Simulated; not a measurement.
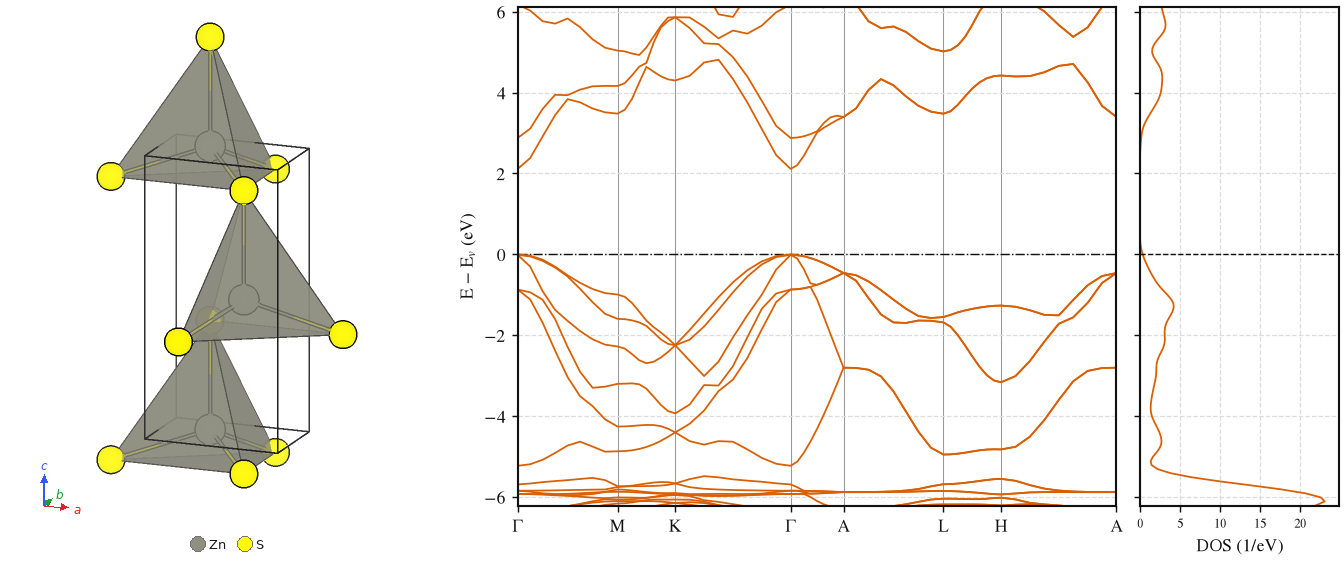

Band structure and density of states, beside the structure. Energies are counted from the top of the valence band. The path runs straight from each named point to the next. The DOS curve is built from the levels of the k mesh with Gaussians 0.55 eV wide, which also blur the band edges; ripples of that width can come from the mesh.

Input of the run:

```yaml
crystal:
  lattice:
    - [3.811, 0.0, 0.0]
    - [-1.9055, 3.3004228138, 0.0]
    - [0.0, 0.0, 6.234]
  atoms:
    - { symbol: Zn, position: [0.6666666667, 0.3333333333, 0.5] }
    - { symbol: Zn, position: [0.3333333333, 0.6666666667, 0.0] }
    - { symbol: S, position: [0.6666666667, 0.3333333333, 0.885] }
    - { symbol: S, position: [0.3333333333, 0.6666666667, 0.385] }
kpoints:
  mp_grid: { grid: [8, 8, 5] }
  band_path:
    path:
      - [0.0, 0.0, 0.0]
      - [0.5, 0.0, 0.0]
      - [0.3333333333, 0.3333333333, 0.0]
      - [0.0, 0.0, 0.0]
      - [0.0, 0.0, 0.5]
      - [0.5, 0.0, 0.5]
      - [0.3333333333, 0.3333333333, 0.5]
      - [0.0, 0.0, 0.5]
    npoints: 8
scf:
  occupations: { method: fermi_dirac, width: 0.05 }
hamiltonian:
  xc: pbesol
  pseudopotentials: { kind: all_electron, lapw: { basis_error: 0.002 } }
output:
  forces: true
  stress: true
  eigenvalues: true
```

System: wurtzite ZnS, space group P6_3mc, 4 atoms in the cell.

Level of theory: PBEsol, all-electron LAPW, no spin polarisation, no spin-orbit coupling, 8×8×5 k mesh, Fermi-Dirac smearing of 0.05 eV.

Read off the fundamental gap and say whether it is direct.

The bands leave a gap. The gap along this path is 2.11 eV and direct: both edges lie at Γ.

LDA, GGA and most meta-GGA functionals understate gaps. The usual form of ZnS is zincblende, though both occur.

Cost: the PBEsol band structure behind this (4 atoms in its input) took 53 s on 2 threads of AMD EPYC 7R43 (Zen 3), with a peak memory of 0.4 GiB. Command: `dft run input.yaml --threads 2 --pin off --max-ram 8192MiB --backend cpu --events-out ev --progress --plain --runs-dir out`. The host was shared, so the time is rough. The program was a development build.
